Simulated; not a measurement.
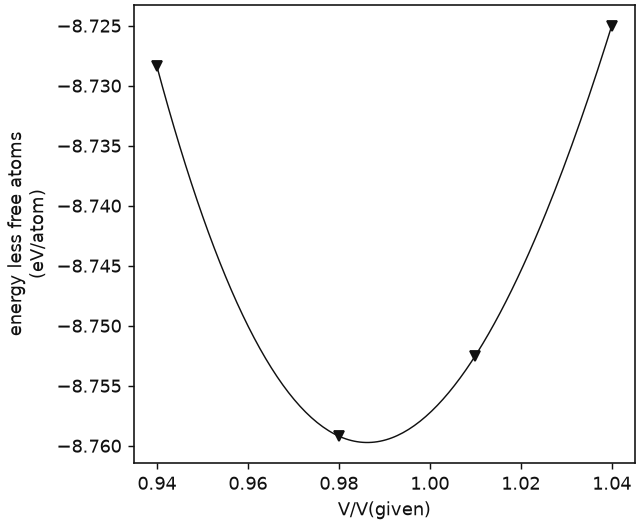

The plot gives the computed energy less free atoms against V/V(given) for ZrPt₃, space group Pm-3m (No. 221).

The given structure:
```yaml
crystal:
  lattice:
    - [3.99000, 0.00000, 0.00000]
    - [0.00000, 3.99000, 0.00000]
    - [0.00000, 0.00000, 3.99000]
  atoms:
    - { symbol: Zr, position: [0.00000, 0.00000, 0.00000] }
    - { symbol: Pt, position: [0.00000, 0.50000, 0.50000] }
    - { symbol: Pt, position: [0.50000, 0.00000, 0.50000] }
    - { symbol: Pt, position: [0.50000, 0.50000, 0.00000] }
```

Method: periodic Kohn-Sham DFT of a crystal at fixed atoms, scaled to the stated factor times the given cell; pressure positive in compression, energy less spherical unpolarised free atoms. Level: LDA.

- method: all-electron LAPW
- relativity: scalar
- k mesh: 9×9×9
- occupations: Fermi–Dirac
- smearing width: 0.08 eV
- basis error target: 1 (meV/atom)
- nucleus: Gaussian

V(given) is 15.88 Å³/atom.

From this curve and the settings, what does the calculation give for the pressure at the same points?

The pressure falls from 14.3 GPa at V/V(given) 0.94 to −12.4 GPa at 1.04, and changes sign near 0.99.

| V/V(given) | pressure (GPa) |
| --- | --- |
| 0.94 | 14.3 |
| 0.98 | 1.7 |
| 1.01 | −6.0 |
| 1.04 | −12.4 |

Limits of the calculation: no spin-orbit coupling on heavy atoms.

Run times: 4 timed runs behind this (inputs of 4 atoms) took 71 to 97 s of wall time each, on one thread of Intel Xeon Platinum 8488C (Sapphire Rapids). Launch command: `dft run input.yaml --threads 1 --pin off --max-ram 4096MiB --backend cpu --events-out ev --progress --plain --runs-dir out`. The hosts were shared, so the times are rough. The program was a development build.
